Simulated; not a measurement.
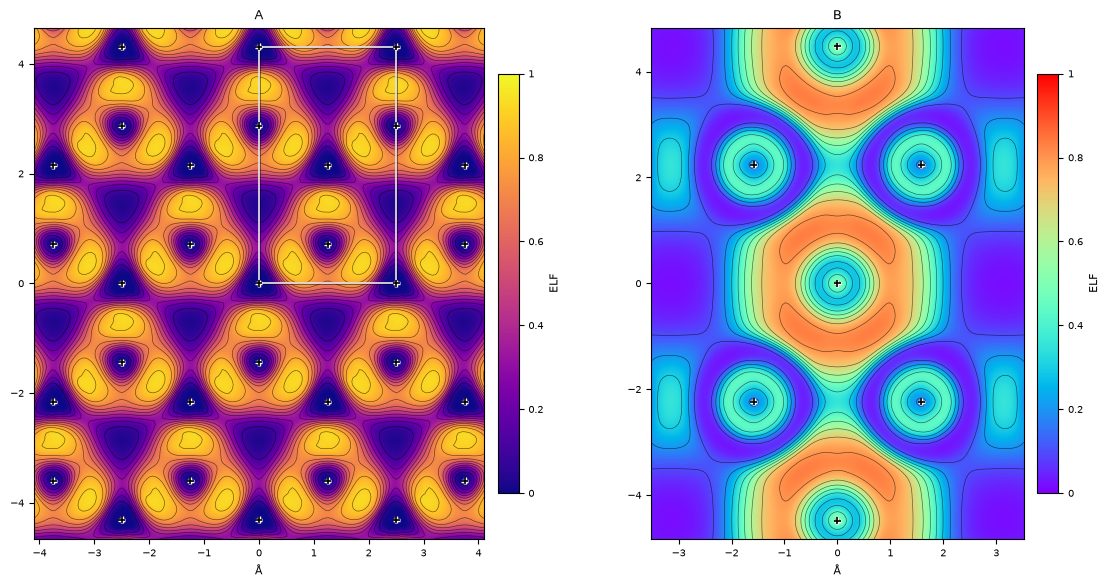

The ELF of 2 systems, each on a plane through atoms (crosses mark nuclei in the plane).

Level of theory: DFT, PBE, plane waves, PAW.

System 1: BN, the (010) plane of the conventional cell. Space group Fmm2; a cell that goes back to a database of computed crystals (as listed there, or changed since), not necessarily the ambient phase; started from the database structure prototype, which need not be the ambient phase; changed on purpose from its base cell (uniaxial z strain -0.3%); computed pressure about 6 GPa in this cell.

System 2: Mg$_{2}$Si, the (110) plane of the conventional cell. Space group Fm-3m; started from the antifluorite prototype, which need not be the ambient phase.

**Which map belongs to which system?**

Panel A is system 1, BN: the plane holds B and N. B–N (1.44 Å): the ELF peaks at about 0.95 between the atoms; a polar covalent bond. Panel B is system 2, Mg$_{2}$Si: the plane holds Si and Mg. Mg–Si (2.74 Å): the ELF peaks at about 0.85 in the valence shell of Si, 1.1 Å from its nucleus, and is about 0.80 at the midpoint.

Run times: of two timed runs behind this (PBE single point; inputs of 2 to 3 atoms), the shorter took 0.85 s of wall time and the longer 1.9 s, on 4 threads of Arm Neoverse V1. The hosts were shared, so the times are rough. The program was a development build.
